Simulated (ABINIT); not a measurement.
Geometry relaxation, with input and output: InTe (part 2 of 3)

InTe (Pm-3m, 2 atoms in the cell); Kohn-Sham DFT of a periodic cell, LDA, JTH PAW LDA v2.0 sp, no spin polarisation (ABINIT 10.8.3); cutoff 408.17 eV, 5×5×5 k-mesh, fermi-dirac of 0.05 eV. The structure derives from a Materials Project entry.

Geometry of the input (Å; fractional positions):
```
3.8824  0.0000  0.0000
0.0000  3.8824  0.0000
0.0000  0.0000  3.8824
Te 0.5000  0.5000  0.5000
In 0.0000  0.0000  0.0000
```

**Log, continued**
```
--- !ResultsGS
iteration_state: {dtset: 1, itime: 3, icycle: 1, }
comment   : Summary of ground state results
lattice_vectors:
- [  7.1438776,   0.0000000,   0.0000000, ]
- [  0.0000000,   7.1438776,   0.0000000, ]
- [  0.0000000,   0.0000000,   7.1438776, ]
lattice_lengths: [   7.14388,    7.14388,    7.14388, ]
lattice_angles: [ 90.000,  90.000,  90.000, ] # degrees, (23, 13, 12)
lattice_volume:   3.6458771E+02
convergence: {deltae:  5.564E-12, res2:  2.647E-12, residm:  1.175E-13, diffor: null, }
etotal    :  -1.05677875E+01
entropy   :   0.00000000E+00
fermie    :  -1.47473321E-01
cartesian_stress_tensor: # hartree/bohr^3
- [ -1.72164588E-05,   0.00000000E+00,   0.00000000E+00, ]
- [  0.00000000E+00,  -1.72164588E-05,   0.00000000E+00, ]
- [  0.00000000E+00,   0.00000000E+00,  -1.72164588E-05, ]
pressure_GPa:   5.0653E-01
xred      :
- [  5.0000E-01,   5.0000E-01,   5.0000E-01, Te]
- [  0.0000E+00,   0.0000E+00,   0.0000E+00, In]
cartesian_forces: # hartree/bohr
- [ -0.00000000E+00,  -0.00000000E+00,  -0.00000000E+00, ]
- [ -0.00000000E+00,  -0.00000000E+00,  -0.00000000E+00, ]
force_length_stats: {min:   0.00000000E+00, max:   0.00000000E+00, mean:   0.00000000E+00, }
...

 Integrated electronic density in atomic spheres:
 ------------------------------------------------
 Atom  Sphere_radius  Integrated_density
    1        2.31107          3.11003764
    2        2.90115          1.92140177

---OUTPUT-----------------------------------------------------------------------

 Cartesian coordinates (xcart) [bohr]
  3.57193881628910E+00  3.57193881628910E+00  3.57193881628910E+00
  0.00000000000000E+00  0.00000000000000E+00  0.00000000000000E+00
 Reduced coordinates (xred)
  5.00000000000000E-01  5.00000000000000E-01  5.00000000000000E-01
  0.00000000000000E+00  0.00000000000000E+00  0.00000000000000E+00
 Cartesian forces (fcart) [Ha/bohr]; max,rms= 0.00000E+00 0.00000E+00 (free atoms)
 -0.00000000000000E+00 -0.00000000000000E+00 -0.00000000000000E+00
 -0.00000000000000E+00 -0.00000000000000E+00 -0.00000000000000E+00
 Gradient of E wrt nuclear positions in reduced coordinates (gred)
  0.00000000000000E+00  0.00000000000000E+00  0.00000000000000E+00
  0.00000000000000E+00  0.00000000000000E+00  0.00000000000000E+00
 Scale of Primitive Cell (acell) [bohr]
  7.14387763257819E+00  7.14387763257819E+00  7.14387763257819E+00
 Real space primitive translations (rprimd) [bohr]
  7.14387763257819E+00  0.00000000000000E+00  0.00000000000000E+00
  0.00000000000000E+00  7.14387763257819E+00  0.00000000000000E+00
  0.00000000000000E+00  0.00000000000000E+00  7.14387763257819E+00
 Unitary Cell Volume (ucvol) [Bohr^3]=  3.64587706603511E+02
 Angles (23,13,12)= [degrees]
  9.00000000000000E+01  9.00000000000000E+01  9.00000000000000E+01
 Lengths [Bohr]
  7.14387763257819E+00  7.14387763257819E+00  7.14387763257819E+00
 Stress tensor in cartesian coordinates (strten) [Ha/bohr^3]
 -1.72164587580233E-05  0.00000000000000E+00  0.00000000000000E+00
  0.00000000000000E+00 -1.72164587580233E-05  0.00000000000000E+00
  0.00000000000000E+00  0.00000000000000E+00 -1.72164587580216E-05
 Total energy (etotal) [Ha]= -1.05677874886047E+01

 Difference of energy with previous step (new-old):
           Absolute (Ha)=-1.08873E-03
           Relative     =-1.03028E-04

--- Iteration: ( 4/50) Internal Cycle: (1/1)
--------------------------------------------------------------------------------

---SELF-CONSISTENT-FIELD CONVERGENCE--------------------------------------------

--- !BeginCycle
iteration_state: {dtset: 1, itime: 4, icycle: 1, }
solver: {iscf: 17, nstep: 80, nline: 4, wfoptalg: 10, }
tolerances: {tolvrs: 1.00E-10, }
...

     iter   Etot(hartree)      deltaE(h)  residm     nres2
 ETOT  1  -10.567799365108    -1.057E+01 1.152E-06 8.973E-03
 ETOT  2  -10.567825545280    -2.618E-05 1.942E-08 7.195E-04
 ETOT  3  -10.567818372134     7.173E-06 1.077E-07 1.004E-04
 ETOT  4  -10.567817255142     1.117E-06 1.354E-08 8.616E-06
 ETOT  5  -10.567817124877     1.303E-07 1.583E-09 1.056E-06
 ETOT  6  -10.567817113672     1.121E-08 1.167E-10 3.295E-08
 ETOT  7  -10.567817113462     2.101E-10 9.565E-12 3.147E-09
 ETOT  8  -10.567817113455     6.418E-12 5.999E-13 4.223E-11

 At SCF step    8       nres2   =  4.22E-11 < tolvrs=  1.00E-10 =>converged.

 Cartesian components of stress tensor (hartree/bohr^3)
  sigma(1 1)=  1.99096923E-06  sigma(3 2)=  0.00000000E+00
  sigma(2 2)=  1.99096923E-06  sigma(3 1)=  0.00000000E+00
  sigma(3 3)=  1.99096923E-06  sigma(2 1)=  0.00000000E+00

--- !ResultsGS
iteration_state: {dtset: 1, itime: 4, icycle: 1, }
comment   : Summary of ground state results
lattice_vectors:
- [  7.1695597,   0.0000000,   0.0000000, ]
- [  0.0000000,   7.1695597,   0.0000000, ]
- [  0.0000000,   0.0000000,   7.1695597, ]
lattice_lengths: [   7.16956,    7.16956,    7.16956, ]
lattice_angles: [ 90.000,  90.000,  90.000, ] # degrees, (23, 13, 12)
lattice_volume:   3.6853392E+02
convergence: {deltae:  6.418E-12, res2:  4.223E-11, residm:  5.999E-13, diffor: null, }
etotal    :  -1.05678171E+01
entropy   :   0.00000000E+00
fermie    :  -1.48356420E-01
cartesian_stress_tensor: # hartree/bohr^3
- [  1.99096923E-06,   0.00000000E+00,   0.00000000E+00, ]
- [  0.00000000E+00,   1.99096923E-06,   0.00000000E+00, ]
- [  0.00000000E+00,   0.00000000E+00,   1.99096923E-06, ]
pressure_GPa:  -5.8576E-02
xred      :
- [  5.0000E-01,   5.0000E-01,   5.0000E-01, Te]
- [  0.0000E+00,   0.0000E+00,   0.0000E+00, In]
cartesian_forces: # hartree/bohr
- [ -0.00000000E+00,  -0.00000000E+00,  -0.00000000E+00, ]
- [ -0.00000000E+00,  -0.00000000E+00,  -0.00000000E+00, ]
force_length_stats: {min:   0.00000000E+00, max:   0.00000000E+00, mean:   0.00000000E+00, }
...

 Integrated electronic density in atomic spheres:
 ------------------------------------------------
 Atom  Sphere_radius  Integrated_density
    1        2.31107          3.13082648
    2        2.90115          1.91947258

---OUTPUT-----------------------------------------------------------------------

 Cartesian coordinates (xcart) [bohr]
  3.58477986906418E+00  3.58477986906418E+00  3.58477986906418E+00
  0.00000000000000E+00  0.00000000000000E+00  0.00000000000000E+00
 Reduced coordinates (xred)
  5.00000000000000E-01  5.00000000000000E-01  5.00000000000000E-01
  0.00000000000000E+00  0.00000000000000E+00  0.00000000000000E+00
 Cartesian forces (fcart) [Ha/bohr]; max,rms= 0.00000E+00 0.00000E+00 (free atoms)
 -0.00000000000000E+00 -0.00000000000000E+00 -0.00000000000000E+00
 -0.00000000000000E+00 -0.00000000000000E+00 -0.00000000000000E+00
 Gradient of E wrt nuclear positions in reduced coordinates (gred)
  0.00000000000000E+00  0.00000000000000E+00  0.00000000000000E+00
  0.00000000000000E+00  0.00000000000000E+00  0.00000000000000E+00
 Scale of Primitive Cell (acell) [bohr]
  7.16955973812836E+00  7.16955973812836E+00  7.16955973812836E+00
 Real space primitive translations (rprimd) [bohr]
  7.16955973812836E+00  0.00000000000000E+00  0.00000000000000E+00
  0.00000000000000E+00  7.16955973812836E+00  0.00000000000000E+00
  0.00000000000000E+00  0.00000000000000E+00  7.16955973812836E+00
 Unitary Cell Volume (ucvol) [Bohr^3]=  3.68533917033611E+02
 Angles (23,13,12)= [degrees]
  9.00000000000000E+01  9.00000000000000E+01  9.00000000000000E+01
 Lengths [Bohr]
  7.16955973812836E+00  7.16955973812836E+00  7.16955973812836E+00
 Stress tensor in cartesian coordinates (strten) [Ha/bohr^3]
  1.99096923465293E-06  0.00000000000000E+00  0.00000000000000E+00
  0.00000000000000E+00  1.99096923466160E-06  0.00000000000000E+00
  0.00000000000000E+00  0.00000000000000E+00  1.99096923466160E-06
 Total energy (etotal) [Ha]= -1.05678171134552E+01

 Difference of energy with previous step (new-old):
           Absolute (Ha)=-2.96249E-05
           Relative     =-2.80331E-06

--- Iteration: ( 5/50) Internal Cycle: (1/1)
--------------------------------------------------------------------------------

---SELF-CONSISTENT-FIELD CONVERGENCE--------------------------------------------

--- !BeginCycle
iteration_state: {dtset: 1, itime: 5, icycle: 1, }
solver: {iscf: 17, nstep: 80, nline: 4, wfoptalg: 10, }
tolerances: {tolvrs: 1.00E-10, }
...

     iter   Etot(hartree)      deltaE(h)  residm     nres2
 ETOT  1  -10.567817341387    -1.057E+01 1.242E-08 9.717E-05
 ETOT  2  -10.567817625820    -2.844E-07 2.006E-10 7.732E-06
 ETOT  3  -10.567817548917     7.690E-08 1.144E-09 1.087E-06
 ETOT  4  -10.567817536825     1.209E-08 1.515E-10 9.246E-08
 ETOT  5  -10.567817535431     1.394E-09 1.686E-11 1.131E-08
 ETOT  6  -10.567817535312     1.192E-10 1.233E-12 3.527E-10
 ETOT  7  -10.567817535309     2.366E-12 1.015E-13 3.433E-11

 At SCF step    7       nres2   =  3.43E-11 < tolvrs=  1.00E-10 =>converged.

 Cartesian components of stress tensor (hartree/bohr^3)
  sigma(1 1)=  4.29436370E-08  sigma(3 2)=  0.00000000E+00
  sigma(2 2)=  4.29436370E-08  sigma(3 1)=  0.00000000E+00
  sigma(3 3)=  4.29436370E-08  sigma(2 1)=  0.00000000E+00

--- !ResultsGS
iteration_state: {dtset: 1, itime: 5, icycle: 1, }
comment   : Summary of ground state results
lattice_vectors:
- [  7.1668718,   0.0000000,   0.0000000, ]
- [  0.0000000,   7.1668718,   0.0000000, ]
- [  0.0000000,   0.0000000,   7.1668718, ]
lattice_lengths: [   7.16687,    7.16687,    7.16687, ]
lattice_angles: [ 90.000,  90.000,  90.000, ] # degrees, (23, 13, 12)
lattice_volume:   3.6811958E+02
convergence: {deltae:  2.366E-12, res2:  3.433E-11, residm:  1.015E-13, diffor: null, }
etotal    :  -1.05678175E+01
entropy   :   0.00000000E+00
fermie    :  -1.48264256E-01
cartesian_stress_tensor: # hartree/bohr^3
- [  4.29436370E-08,   0.00000000E+00,   0.00000000E+00, ]
- [  0.00000000E+00,   4.29436370E-08,   0.00000000E+00, ]
- [  0.00000000E+00,   0.00000000E+00,   4.29436370E-08, ]
pressure_GPa:  -1.2634E-03
xred      :
- [  5.0000E-01,   5.0000E-01,   5.0000E-01, Te]
- [  0.0000E+00,   0.0000E+00,   0.0000E+00, In]
cartesian_forces: # hartree/bohr
- [ -0.00000000E+00,  -0.00000000E+00,  -0.00000000E+00, ]
- [ -0.00000000E+00,  -0.00000000E+00,  -0.00000000E+00, ]
force_length_stats: {min:   0.00000000E+00, max:   0.00000000E+00, mean:   0.00000000E+00, }
...

 Integrated electronic density in atomic spheres:
 ------------------------------------------------
 Atom  Sphere_radius  Integrated_density
    1        2.31107          3.12865430
    2        2.90115          1.92541834

---OUTPUT-----------------------------------------------------------------------

 Cartesian coordinates (xcart) [bohr]
  3.58343591499952E+00  3.58343591499952E+00  3.58343591499952E+00
  0.00000000000000E+00  0.00000000000000E+00  0.00000000000000E+00
 Reduced coordinates (xred)
  5.00000000000000E-01  5.00000000000000E-01  5.00000000000000E-01
  0.00000000000000E+00  0.00000000000000E+00  0.00000000000000E+00
 Cartesian forces (fcart) [Ha/bohr]; max,rms= 0.00000E+00 0.00000E+00 (free atoms)
 -0.00000000000000E+00 -0.00000000000000E+00 -0.00000000000000E+00
 -0.00000000000000E+00 -0.00000000000000E+00 -0.00000000000000E+00
 Gradient of E wrt nuclear positions in reduced coordinates (gred)
  0.00000000000000E+00  0.00000000000000E+00  0.00000000000000E+00
  0.00000000000000E+00  0.00000000000000E+00  0.00000000000000E+00
 Scale of Primitive Cell (acell) [bohr]
  7.16687182999905E+00  7.16687182999905E+00  7.16687182999905E+00
 Real space primitive translations (rprimd) [bohr]
  7.16687182999905E+00  0.00000000000000E+00  0.00000000000000E+00
  0.00000000000000E+00  7.16687182999905E+00  0.00000000000000E+00
  0.00000000000000E+00  0.00000000000000E+00  7.16687182999905E+00
 Unitary Cell Volume (ucvol) [Bohr^3]=  3.68119576118081E+02
 Angles (23,13,12)= [degrees]
  9.00000000000000E+01  9.00000000000000E+01  9.00000000000000E+01
 Lengths [Bohr]
  7.16687182999905E+00  7.16687182999905E+00  7.16687182999905E+00
 Stress tensor in cartesian coordinates (strten) [Ha/bohr^3]
  4.29436369867031E-08  0.00000000000000E+00  0.00000000000000E+00
  0.00000000000000E+00  4.29436369936420E-08  0.00000000000000E+00
  0.00000000000000E+00  0.00000000000000E+00  4.29436369936420E-08
 Total energy (etotal) [Ha]= -1.05678175353092E+01

 Difference of energy with previous step (new-old):
           Absolute (Ha)=-4.21854E-07
           Relative     =-3.99187E-08

 At Broyd/MD step   5, gradients are converged :
  max grad (force/stress) = 4.2944E-06 < tolmxf= 2.0000E-05 ha/bohr (free atoms)

================================================================================

 ----iterations are completed or convergence reached----

 Mean square residual over all n,k,spin=   35.494E-15; max=  10.150E-14
 reduced coordinates (array xred) for    2 atoms
       0.500000000000      0.500000000000      0.500000000000
       0.000000000000      0.000000000000      0.000000000000
 rms dE/dt=  0.0000E+00; max dE/dt=  0.0000E+00; dE/dt below (all hartree)
    1       0.000000000000      0.000000000000      0.000000000000
    2       0.000000000000      0.000000000000      0.000000000000

 cartesian coordinates (angstrom) at end:
    1      1.89627262166263     1.89627262166263     1.89627262166263
    2      0.00000000000000     0.00000000000000     0.00000000000000

 cartesian forces (hartree/bohr) at end:
    1     -0.00000000000000    -0.00000000000000    -0.00000000000000
    2     -0.00000000000000    -0.00000000000000    -0.00000000000000
 frms,max,avg= 0.0000000E+00 0.0000000E+00   0.000E+00  0.000E+00  0.000E+00 h/b

 cartesian forces (eV/Angstrom) at end:
    1     -0.00000000000000    -0.00000000000000    -0.00000000000000
    2     -0.00000000000000    -0.00000000000000    -0.00000000000000
 frms,max,avg= 0.0000000E+00 0.0000000E+00   0.000E+00  0.000E+00  0.000E+00 e/A
 length scales=  7.166871829999  7.166871829999  7.166871829999 bohr
              =  3.792545243325  3.792545243325  3.792545243325 angstroms
 Fermi (or HOMO) energy (hartree) =  -0.14826   Average Vxc (hartree)=  -0.37475
 Eigenvalues (hartree) for nkpt=  10  k points:
 kpt#   1, nband=  9, wtk=  0.00800, kpt=  0.0000  0.0000  0.0000 (reduced coord)
  -0.60956   -0.26534   -0.19926   -0.19926   -0.19926    0.00518    0.00518    0.13134
   0.13134
      occupation numbers for kpt#   1
   2.00000    2.00000    2.00000    2.00000    2.00000    0.00000    0.00000    0.00000
   0.00000
 prteigrs : prtvol=0 or 1, do not print more k-points.

--- !EnergyTerms
iteration_state     : {dtset: 1, itime: 5, icycle: 1, }
comment             : Components of total free energy in Hartree
kinetic             :  3.21484829132946E+00
hartree             :  5.36553818300110E-01
xc                  : -7.94392578920512E+00
Ewald energy        : -1.09216465154549E+01
psp_core            :  3.32697855645051E+00
local_psp           : -2.87224508604328E-01
PAW spherical_terms :  1.50759931983228E+00
internal            : -1.05668168273520E+01
'-kT*entropy'       : -1.00243767649677E-03
total_energy        : -1.05678192650285E+01
total_energy_eV     : -2.87565011798409E+02
...

--- !EnergyTermsDC
iteration_state     : {dtset: 1, itime: 5, icycle: 1, }
comment             : '"Double-counting" decomposition of free energy'
band_energy         : -2.92953296026947E+00
Ewald energy        : -1.09216465154549E+01
psp_core            :  3.32697855645051E+00
xc_dc               : -3.96482315156494E+00
PAW spherical_terms :  3.92220897320610E+00
internal            : -1.05668150976327E+01
'-kT*entropy'       : -1.00243767649677E-03
total_energy_dc     : -1.05678175353092E+01
total_energy_dc_eV  : -2.87564964730349E+02
...

--- !EnergyTermsWithPAWCore
iteration_state     : {dtset: 1, itime: 5, icycle: 1, }
comment             : 'Components of total free energy, including PAW core contributions'
Total energy        : -1.26655559926648E+04
Total energy DC     : -1.26655559909350E+04
Total energy (eV)   : -3.44647336136500E+05
Total energy DC (eV): -3.44647336089432E+05
...

 Cartesian components of stress tensor (hartree/bohr^3)
  sigma(1 1)=  4.29436370E-08  sigma(3 2)=  0.00000000E+00
  sigma(2 2)=  4.29436370E-08  sigma(3 1)=  0.00000000E+00
  sigma(3 3)=  4.29436370E-08  sigma(2 1)=  0.00000000E+00

-Cartesian components of stress tensor (GPa)         [Pressure= -1.2634E-03 GPa]
- sigma(1 1)=  1.26344542E-03  sigma(3 2)=  0.00000000E+00
- sigma(2 2)=  1.26344542E-03  sigma(3 1)=  0.00000000E+00
- sigma(3 3)=  1.26344542E-03  sigma(2 1)=  0.00000000E+00

== END DATASET(S) ==============================================================
================================================================================

 -outvars: echo values of variables after computation  --------
            acell      7.1668718300E+00  7.1668718300E+00  7.1668718300E+00 Bohr
           etotal     -1.0567817535E+01
            fcart     -0.0000000000E+00 -0.0000000000E+00 -0.0000000000E+00
                      -0.0000000000E+00 -0.0000000000E+00 -0.0000000000E+00
           strten      4.2943636987E-08  4.2943636994E-08  4.2943636994E-08
                       0.0000000000E+00  0.0000000000E+00  0.0000000000E+00
           xangst      1.8962726217E+00  1.8962726217E+00  1.8962726217E+00
                       0.0000000000E+00  0.0000000000E+00  0.0000000000E+00
             xred      5.0000000000E-01  5.0000000000E-01  5.0000000000E-01
                       0.0000000000E+00  0.0000000000E+00  0.0000000000E+00
 Calculation completed.
```

**Trajectory as extended XYZ (Å, eV, eV/Å), 5 frames, from step=0 to step=4**
```
2
Lattice="3.8824 0.0000 0.0000 0.0000 3.8824 0.0000 0.0000 0.0000 3.8824" Properties=species:S:1:pos:R:3:forces:R:3 step=0 energy=-287.52515
Te    1.9412    1.9412    1.9412    0.0000   0.0000   0.0000
In    0.0000    0.0000    0.0000    0.0000   0.0000   0.0000
2
Lattice="3.8706 0.0000 0.0000 0.0000 3.8706 0.0000 0.0000 0.0000 3.8706" Properties=species:S:1:pos:R:3:forces:R:3 step=1 energy=-287.53452
Te    1.9353    1.9353    1.9353    0.0000   0.0000   0.0000
In    0.0000    0.0000    0.0000    0.0000   0.0000   0.0000
2
Lattice="3.7804 0.0000 0.0000 0.0000 3.7804 0.0000 0.0000 0.0000 3.7804" Properties=species:S:1:pos:R:3:forces:R:3 step=2 energy=-287.56415
Te    1.8902    1.8902    1.8902    0.0000   0.0000   0.0000
In    0.0000    0.0000    0.0000    0.0000   0.0000   0.0000
2
Lattice="3.7940 0.0000 0.0000 0.0000 3.7940 0.0000 0.0000 0.0000 3.7940" Properties=species:S:1:pos:R:3:forces:R:3 step=3 energy=-287.56495
Te    1.8970    1.8970    1.8970    0.0000   0.0000   0.0000
In    0.0000    0.0000    0.0000    0.0000   0.0000   0.0000
2
Lattice="3.7925 0.0000 0.0000 0.0000 3.7925 0.0000 0.0000 0.0000 3.7925" Properties=species:S:1:pos:R:3:forces:R:3 step=4 energy=-287.56496
Te    1.8963    1.8963    1.8963    0.0000   0.0000   0.0000
In    0.0000    0.0000    0.0000    0.0000   0.0000   0.0000
```

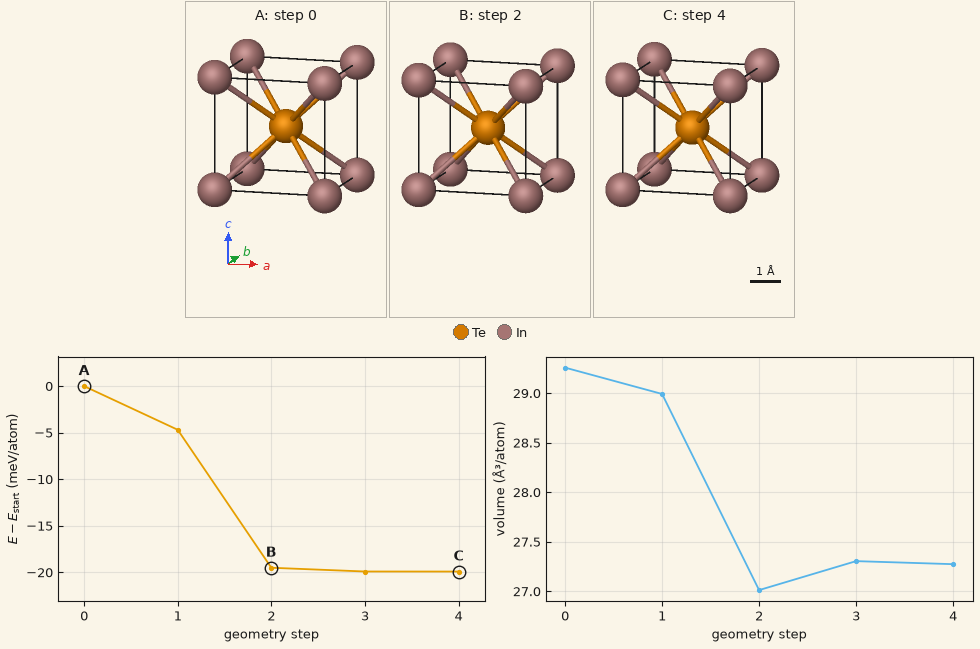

*Frames of the relaxation (ball-and-stick view of the cell of the calculation, seen slightly off an axis) above the curves, on which the letters mark them (steps are counted from 0).*

Run time: the LDA cell relaxation behind this (2 atoms in its input) took 14 s (wall time) on one thread of Arm Neoverse V1. Command: `abinit run.abi > log 2>&1`. The host was shared with other jobs, which can slow a run.
